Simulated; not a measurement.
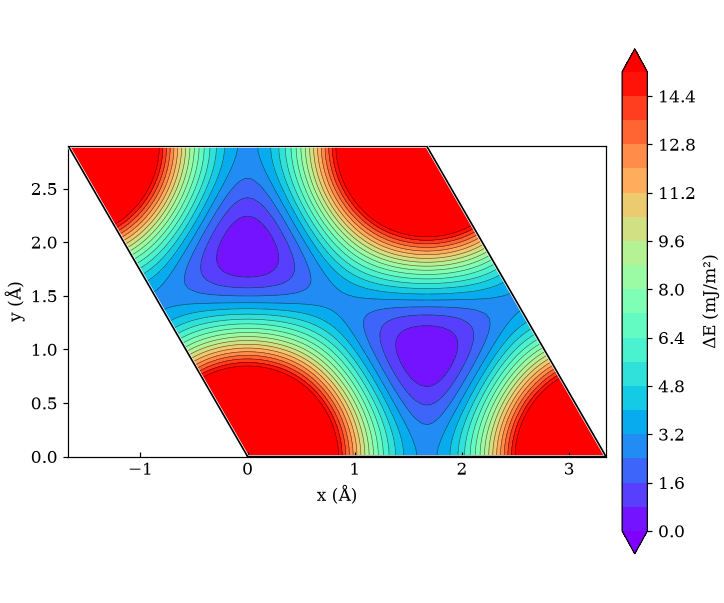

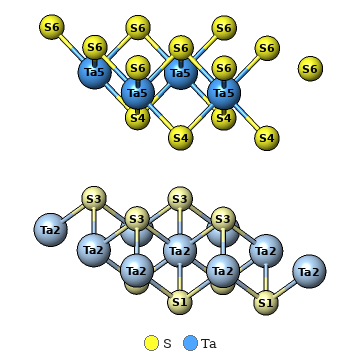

Energy landscape of a bilayer of two TaS₂ sheets (1T type), the upper one turned by 180 degrees about the normal (6 atoms in the cell). The upper layer of a bilayer is slid over the lower one; relaxed at each slide: nothing; the origin of the map has S4 above S3; the distance between the facing planes is held at 3.54 Å. Places are given modulo a cell vector. The map is drawn in real space over the plane of the slide. Grid: 6 × 6 points; 7 points were computed and 29 follow by symmetry. Energies are in mJ/m², from the lowest grid point. At a held distance the lowest stacking need not be the one that binds best once the distance relaxes. Level of theory: DFT PBE+D3(BJ), scalar-relativistic, plane waves, PAW. Settings: cutoff 420 eV, k-mesh 12×12×1, gaussian smearing 0.1 eV, no spin polarisation.

The picture shows filled contours, the outline of one cell of the plane, one colour for all values above the top of the scale. Between grid points the surface is interpolated. The second picture is the structure at the lowest point; the lower layer is drawn fainter.

Q: Summarise what can be read from the map.

A: The lowest grid point is at (2/6, 4/6) of the cell vectors; the map holds 2 wells of about this depth. The highest grid point, (0/6, 0/6) of the cell vectors, lies 28.2 mJ/m² above the lowest. On the interpolated surface the easiest way out of the lowest well to a well of about the same depth near (4/6, 2/6) of the cell vectors passes a barrier of about 3 mJ/m². Facing atoms of the upper layer at the lowest point: S above S of a deeper plane, the Ta behind them above S; at the highest: S above S, the Ta behind them above Ta.

The whole map (7 points run) took 2.6 min on 1 thread of Intel(R) Xeon(R) Platinum 8259CL CPU @ 2.50GHz (Skylake/Cascade Lake), on a shared host.
